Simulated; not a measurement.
W3N4

```yaml
crystal:
  lattice:
    - [4.18022, 0.00000, -0.14631]
    - [0.00000, 4.18022, 0.00000]
    - [-0.14631, 0.00000, 4.39968]
  atoms:
    - { symbol: W, position: [0.50000, 0.50000, 0.00000] }
    - { symbol: W, position: [0.00000, 0.50000, 0.50000] }
    - { symbol: W, position: [0.50000, 0.00000, 0.50000] }
    - { symbol: N, position: [0.50000, 0.50000, 0.50000] }
    - { symbol: N, position: [0.50000, 0.00000, 0.00000] }
    - { symbol: N, position: [0.00000, 0.50000, 0.00000] }
    - { symbol: N, position: [0.00000, 0.00000, 0.50000] }
```

Space group P2/m; changed on purpose from its base cell (engineering shear strain xz -0.0700, normal strain along z +0.0525); computed pressure about −15 GPa in this cell; PAW files of the earlier set (soft_1).

Level of theory: DFT PBEsol, scalar-relativistic, plane waves, PAW.

The density is the valence pseudo-density of a PAW calculation; it isn't the true density close to the nuclei.

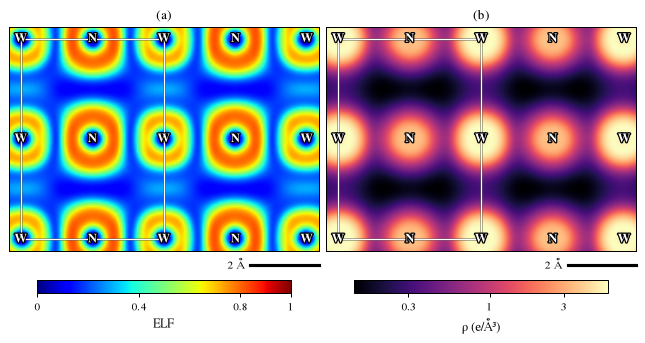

Figure 1. (a) electron localisation function; (b) valence charge density (pseudo) on the (101̄) plane of the conventional cell.

> Read the bonding off the picture.

The plane passes through W and N nuclei. W–N (2.09 Å): ρ is about 0.74 e/Å³ halfway; the ELF peaks at about 0.80 in the valence shell of N, 0.6 Å from its nucleus, and is about 0.20 at the midpoint. W–W (2.93 Å): ρ at the midpoint is about 0.31 e/Å³; the ELF is about 0.30 at the midpoint; no localised pair shows between them. Between the atoms the lowest density in this plane is 0.13 e/Å³. The features right at W lie inside the PAW spheres, where the map follows smoothed inner orbitals and isn't to be read closely.

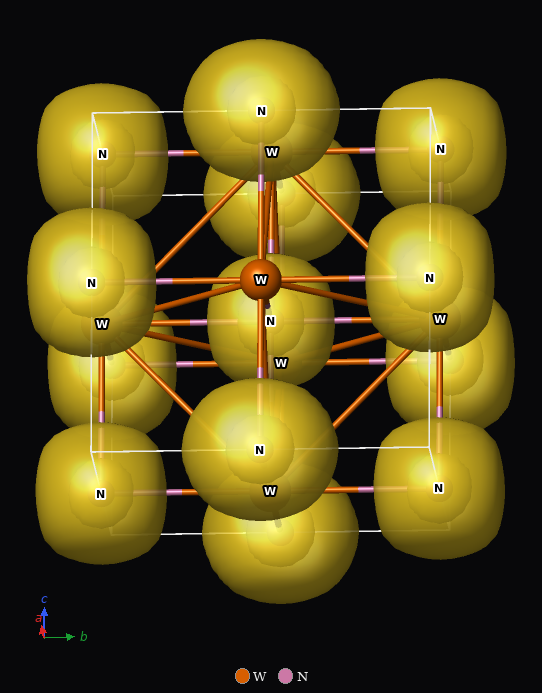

Figure 2. Isosurface of the electron localisation function at 0.65 (yellow), seen at an oblique angle. Core shells and regions of very low density are left out. Sticks mark near contacts.

> Describe the localisation domains.

At this value the surface marks out four regions wrapped around N (the valence shell of each), counted in one cell of 7 atoms. Regions shared between cells count once.

> Does the calculation make it a metal, or give it a gap?

It has no gap at the Fermi level in this calculation; for some compounds with open d or f shells that is a failure of the functional, or of the magnetic order tried, and not a property.

The PBEsol single point behind this (7 atoms in its input) took 49 s (wall time) on 4 threads of Arm Neoverse N1, with a peak memory of 1 GiB. The command was `dft run input.yaml --threads 4 --pin off --max-ram 8192MiB --backend cpu --events-out ev --progress --plain --runs-dir out`. The host was shared, and the program was a development build.
